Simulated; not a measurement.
## AlP: single-point calculation

System: AlP (F-43m, 2 atoms in the cell).
Method: DFT, r2SCAN, plane waves, PAW, no spin polarisation.

The structure derives from an entry of the Crystallography Open Database. Figures and captions count atoms from 1; the log counts them from 0 in places.

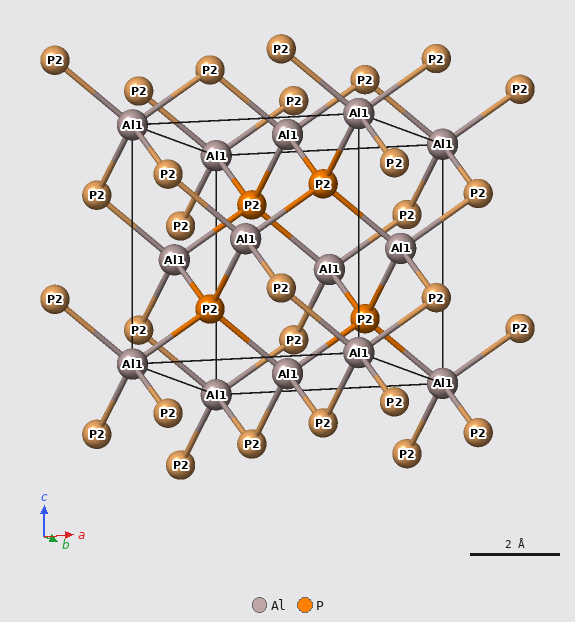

Figure 1. The structure as given in the input (ball-and-stick view of the cell 4 times as large as that of the calculation, set on its symmetry axes, seen at an oblique angle; neighbours outside the cell are drawn fainter; atoms are numbered from 1 in the order of the input).

**Summary**

| quantity | value |
| --- | --- |
| outcome | converged |
| space group (tolerance 0.01 Å) | F-43m (216) |
| electrons treated | 8 |
| free energy | −1301.0641 eV |
| Fermi energy | 5.882 eV |
| gap on the k-point mesh | 1.90 eV |
| pressure | 1.41 GPa |
| largest force (length of the vector) | under 0.001 eV/Å |
| hardware | 4 threads of AMD EPYC (Zen 5), 64 GiB of memory available, shared host |
| wall time | 0.82 s (CPU time 2.7 s) |
| peak memory | 0.5 GiB |

**Notes**

Settings chosen away from the usual ones: scf.mixing.algorithm = "anderson", scf.mixing.beta = 0.1, scf.mixing.ndim = 16.

**Input**
```yaml
crystal:
  lattice:
    - [0.0, 2.7254991651, 2.7254991651]
    - [2.7254991651, 0.0, 2.7254991651]
    - [2.7254991651, 2.7254991651, 0.0]
  atoms:
    - { symbol: Al, position: [0.0, 0.0, 0.0] }
    - { symbol: P, position: [0.75, 0.75, 0.75] }
basis:
  ecutwfc: 500
  ecutrho_ratio: 4
kpoints:
  mp_grid: { grid: [10, 10, 10] }
hamiltonian:
  xc: r2scan
scf:
  occupations: { method: gaussian, width: 0.05 }
  mixing: { algorithm: anderson, beta: 0.1, ndim: 16 }
output:
  forces: true
  stress: true
  write_density: true
  write_potential: true
  elf: true
  volumetric_format: npy
```

Launch command:
```bash
dft run input.yaml --threads 4 --pin off --max-ram 9216MiB --backend cpu --events-out ev --progress --plain --runs-dir out
```

**The program's output**
```
Engine: dft, x86_64-unknown-linux-gnu
Pseudopotentials: kind: paw
Pseudopotential: Al, paw, valence charge 3, recommended cutoff 500 eV (meta_gga), Al.paw
Pseudopotential: P, paw, valence charge 5, recommended cutoff 500 eV (meta_gga), P.paw
Functional definition: r2SCAN
  parameter k0 = 0.174
  parameter k1 = 0.065
  parameter a1 = 4.9479
  exchange = r2scan_x(k0 = k0, k1 = k1, a1 = a1)
  correlation = r2scan_c
Crystal: 2 atoms, lattice volume = 40.492 Å³
Basis set: ecut = 500 eV, 965 PW (Γ), exchange–correlation on 120×120×120 points (64 copies of the dense FFT grid, shifted against one another)
Bands: 8, of which v1, the nominal top of the filled ones, is band 4 counted from 1 (3 counted from 0)
Symmetry: 24 space group operations
Space group: F-43m (ITA 216), of the structure as read, at distance tolerance 3.4e-5 Å
k-points: 47 of 1000 (time reversal used)
Non-local potential: Al, projectors of the file, l = 0: 2, l = 1: 2, l = 2: 1
Non-local potential: P, projectors of the file, l = 0: 2, l = 1: 2, l = 2: 2
PAW form: soft (Blöchl's): semilocal exchange-correlation on the pseudo side does not see the compensation charge
PAW frozen core: Al, regenerated for the run's functional (the file was generated under x = pbe(κ = 0.804, μ = 0.2195149727645171), c = pbe(β = 0.06672455060314922))
PAW frozen core: P, regenerated for the run's functional (the file was generated under x = pbe(κ = 0.804, μ = 0.2195149727645171), c = pbe(β = 0.06672455060314922))
PAW one-centre angular grid: Al, 302 points (default); XC on 160 Gauss nodes
PAW one-centre angular grid: P, 302 points (default); XC on 160 Gauss nodes
Initial density: superposition of atomic densities (neutral atoms: chi_scale 0, normalization atom), corrected by the library's trained network
Initial wavefunctions: pseudopotential atomic-orbital guess
Functional: x = r2scan, c = r2scan; τ floored in thin density (d = 2e-4 eV/Å³)
SCF iter   1: F=—  HF=-1301.032647 eV  |F-HF|=—  |Δ(HF+E_count)|=         —  Δρ=2.86e-3  dr2=2.90e-3  dr2_τ=1.35e-2  ethr=1.77e-3  ⟨swp⟩=6.1  Hψ=3514  notcnv=0
preconditioner: auto → none  [insulator: Δε(μ)=1.844 eV  Ē_g=10.665 eV  σ=0.050 eV  W_gap=1.00  n_scr=8 (ndim 16)  ℏωp=16.5 eV  f_vac=0.000  D(μ)=0.00/eV (n_scr^D=0)  ε∞_Penn≈3.4]
SCF iter   2: F=—  HF=-1301.064559 eV  |F-HF|=—  |Δ(HF+E_count)|=   3.19e-2  Δρ=3.07e-3  dr2=3.40e-3  dr2_τ=5.27e-5  ethr=3.63e-5  ⟨swp⟩=2.7  Hψ=1198  notcnv=0  κ⁻¹=1.0e0(r=1)
SCF iter   3: F=—  HF=-1301.064553 eV  |F-HF|=—  |Δ(HF+E_count)|=   5.73e-6  Δρ=3.04e-3  dr2=3.32e-3  dr2_τ=5.19e-5  ethr=3.63e-5  ⟨swp⟩=1.0  Hψ=376  notcnv=0  κ⁻¹=3.8e-5(r=2)
SCF iter   4: F=—  HF=-1301.064055 eV  |F-HF|=—  |Δ(HF+E_count)|=   4.98e-4  Δρ=7.66e-4  dr2=1.56e-4  dr2_τ=1.26e-5  ethr=3.63e-5  ⟨swp⟩=2.6  Hψ=578  notcnv=0  κ⁻¹=2.4e-6(r=3)
SCF iter   5: F=—  HF=-1301.064131 eV  |F-HF|=—  |Δ(HF+E_count)|=   7.56e-5  Δρ=5.32e-4  dr2=8.64e-5  dr2_τ=1.48e-6  ethr=1.95e-6  ⟨swp⟩=2.0  Hψ=551  notcnv=0  κ⁻¹=1.4e-6(r=4)
SCF iter   6: F=—  HF=-1301.064138 eV  |F-HF|=—  |Δ(HF+E_count)|=   7.28e-6  Δρ=3.33e-4  dr2=3.72e-5  dr2_τ=4.56e-7  ethr=1.08e-6  ⟨swp⟩=1.0  Hψ=376  notcnv=0  κ⁻¹=1.3e-6(r=5)
SCF iter   7: F=—  HF=-1301.064137 eV  |F-HF|=—  |Δ(HF+E_count)|=   5.78e-7  Δρ=9.23e-5  dr2=5.65e-6  dr2_τ=1.76e-7  ethr=4.64e-7  ⟨swp⟩=2.2  Hψ=540  notcnv=0  κ⁻¹=4.5e-7(r=6)
SCF iter   8: F=—  HF=-1301.064137 eV  |F-HF|=—  |Δ(HF+E_count)|=   2.16e-7  Δρ=8.63e-5  dr2=4.84e-6  dr2_τ=1.31e-7  ethr=7.06e-8  ⟨swp⟩=1.0  Hψ=377  notcnv=0  κ⁻¹=1.7e-7(r=7)
SCF iter   9: F=-1301.064136 eV  HF=-1301.064136 eV  |F-HF|=1.06e-9  |Δ(HF+E_count)|=   1.31e-6  Δρ=1.33e-5  dr2=7.54e-8  dr2_τ=2.12e-9  ethr=1.25e-9  ⟨swp⟩=10.0  Hψ=3346  notcnv=0
SCF 1 converged in 9 iterations: F = -1301.064136 eV  dr2 = 7.54e-8
  greatest PAW one-centre occupation: 0.777 electrons in one spin orbital (limit 2), on the P atom at site 1 (counted from 0), in its partial waves of l = 0
```

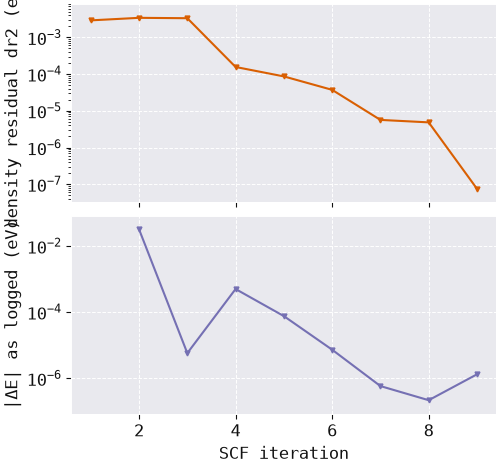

Figure 2. Convergence of the self-consistent field: density residual dr2 and size of the energy change against the SCF iteration. The residual falls almost steadily, with no more than small rises.

```
SCF converged after 9 iterations
Stability not checked: this state was not tested for a lower state beside it, because the mixer in use, unlike msr1, does not test its closes by its own steps (another_mixer; see scf.mixing.algorithm and scf.lower_state_search)
Free energy (F): -1301.064136 eV
Harris-Foulkes:  -1301.064136 eV  (|F-HF|=1.06e-9)
Internal energy: -1301.064136 eV  (E = F + TS)
E sigma→0 (E₀):  -1301.064136 eV
Fermi energy:    5.882406 eV
--- Per-component energies (eV) ---
  E_band       = 2.570986
  E_kinetic    = 94.422790
  E_local      = -81.226517  (includes V_loc(G=0)·N_el)
  E_nonlocal   = 43.459043
  E_hartree    = 25.088973
  E_xc         = -95.855719
  E_vxc        = -96.937165  (∫ρ·V_xc dr)
  E_paw        = -1049.127768  (= ΣΔE_a)
  E_vpaw       = -11.408303  (= ΣTr[D̂ρ^β])
  E_aug_tail   = -0.000000  (compensation charges beyond the density's cutoff)
  E_vtau       = 4.081809  (kinetic-family band-sum trace: ∫τ·v_τ [+ j·A + Jᵃ·Aᵃ] dr)
  E_ewald      = -237.673987
  E_core_change = -0.150950  (= ΣΔE_core)
  E_smearing   = -0.000000  (= −TS)
  E_closure    = -0.000000  (closes the sum)
  Σ components = -1301.064136   (vs F -1301.064136, Δ=0.00e0)
--- Forces (eV/Å), atoms counted from 1 ---
  atom   1  Al    -0.00000000     0.00000000     0.00000000
  atom   2  P      0.00000000     0.00000000     0.00000000
  max |Σ_I F_I| component: 3.47e-17 eV/Å
--- Stress (GPa, compression-positive) ---
        1.414514      -0.000000       0.000000
       -0.000000       1.414514       0.000000
       -0.000000       0.000000       1.414514
  P = ⅓ Tr σ = 1.4145 GPa (14.145 kbar)
--- Band table (eV; the first three rows and the last of 47) ---
  k-point 0: bands = ["-7.0912", "4.9328", "4.9328", "4.9328", "8.9797", "9.9023", "9.9023", "9.9023"]
  k-point 1: bands = ["-6.9749", "4.0875", "4.8305", "4.8305", "9.2779", "10.1057", "10.1057", "10.2698"]
  k-point 2: bands = ["-6.6388", "2.5025", "4.5973", "4.5973", "8.9972", "10.4566", "10.4566", "11.7662"]
  k-point 46: bands = ["-4.5935", "-0.1523", "1.7418", "2.0866", "9.1633", "10.3612", "12.4851", "12.7002"]
```

**File rho_z.tsv**
```
# z_ang	rho[e/angstrom^3]
# format = dft-planar-average/11
# lattice	0.000000000	2.725499165	2.725499165
# lattice	2.725499165	0.000000000	2.725499165
# lattice	2.725499165	2.725499165	0.000000000
# sites	2
# site	13	0.000000000	0.000000000	0.000000000
# site	15	4.088248748	4.088248748	4.088248748
0.000000	2.259678e-1
0.128481	1.941383e-1
0.256963	1.652230e-1
0.385444	1.411769e-1
0.513925	1.228916e-1
0.642406	1.103328e-1
0.770888	1.027216e-1
0.899369	9.894532e-2
1.027850	9.809497e-2
1.156331	9.978082e-2
1.284813	1.040841e-1
1.413294	1.113282e-1
1.541775	1.219021e-1
1.670256	1.360676e-1
1.798738	1.536428e-1
1.927219	1.736910e-1
2.055700	1.943808e-1
2.184181	2.134207e-1
2.312663	2.292966e-1
2.441144	2.423564e-1
2.569625	2.545240e-1
2.698107	2.677231e-1
2.826588	2.822974e-1
2.955069	2.967455e-1
3.083550	3.086477e-1
3.212032	3.154688e-1
3.340513	3.147995e-1
3.468994	3.047831e-1
3.597475	2.850818e-1
3.725957	2.575972e-1
```

**File v_z.tsv**
```
# z_ang	v_es[eV]	v_tot[eV]
# format = dft-planar-average/11
# xc	r2scan
# density_cutoff_ev	2000
# datasets	Al=:simpson_from_first_knot:soft:shift=0	P=:simpson_from_first_knot:soft:shift=0
# lattice	0.000000000	2.725499165	2.725499165
# lattice	2.725499165	0.000000000	2.725499165
# lattice	2.725499165	2.725499165	0.000000000
# sites	2
# site	13	0.000000000	0.000000000	0.000000000
# site	15	4.088248748	4.088248748	4.088248748
0.000000	1.012258e0	-9.986955e0
0.128481	1.730959e0	-8.750734e0
0.256963	2.248024e0	-7.697994e0
0.385444	2.692618e0	-6.651984e0
0.513925	3.164043e0	-5.523795e0
0.642406	3.748118e0	-4.350461e0
0.770888	4.494779e0	-3.055371e0
0.899369	5.369844e0	-1.812041e0
1.027850	6.257418e0	-9.203077e-1
1.156331	7.017539e0	-2.886234e-1
1.284813	7.559748e0	1.844141e-1
1.413294	7.865589e0	3.934471e-1
1.541775	7.941309e0	3.001660e-1
1.670256	7.780066e0	-1.003846e-1
1.798738	7.346672e0	-8.342959e-1
1.927219	6.555110e0	-2.001466e0
2.055700	5.351824e0	-3.646145e0
2.184181	3.798830e0	-5.594560e0
2.312663	2.060459e0	-7.695475e0
2.441144	3.330325e-1	-9.832766e0
2.569625	-1.232697e0	-1.180551e1
2.698107	-2.569586e0	-1.351759e1
2.826588	-3.644672e0	-1.490968e1
2.955069	-4.386308e0	-1.587550e1
3.083550	-4.681141e0	-1.632878e1
3.212032	-4.442203e0	-1.616514e1
3.340513	-3.682620e0	-1.542249e1
3.468994	-2.537983e0	-1.427553e1
3.597475	-1.229036e0	-1.286640e1
3.725957	1.057913e-2	-1.138545e1
```

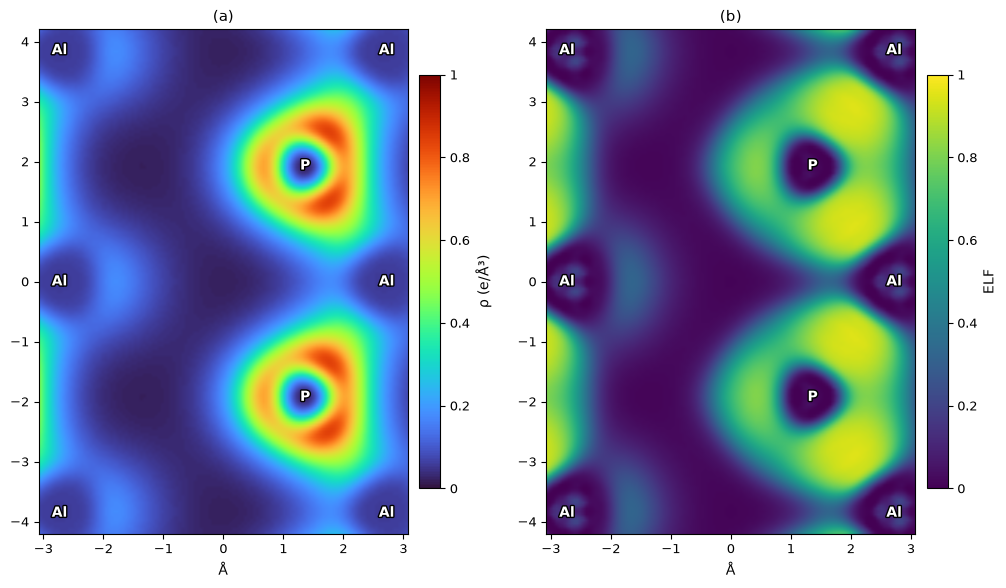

Figure 3. (a) valence charge density (pseudo); (b) electron localisation function on the (101) plane of the conventional cell. The section cuts through Al and P sites. Al–P (2.36 Å): ρ at the midpoint is about 0.53 e/Å³; the ELF peaks at about 0.95 between the atoms, which marks a shared electron pair. Away from the nuclei the density in this plane falls to 0.02 e/Å³ at its lowest. The fields are those of the smooth PAW valence density.
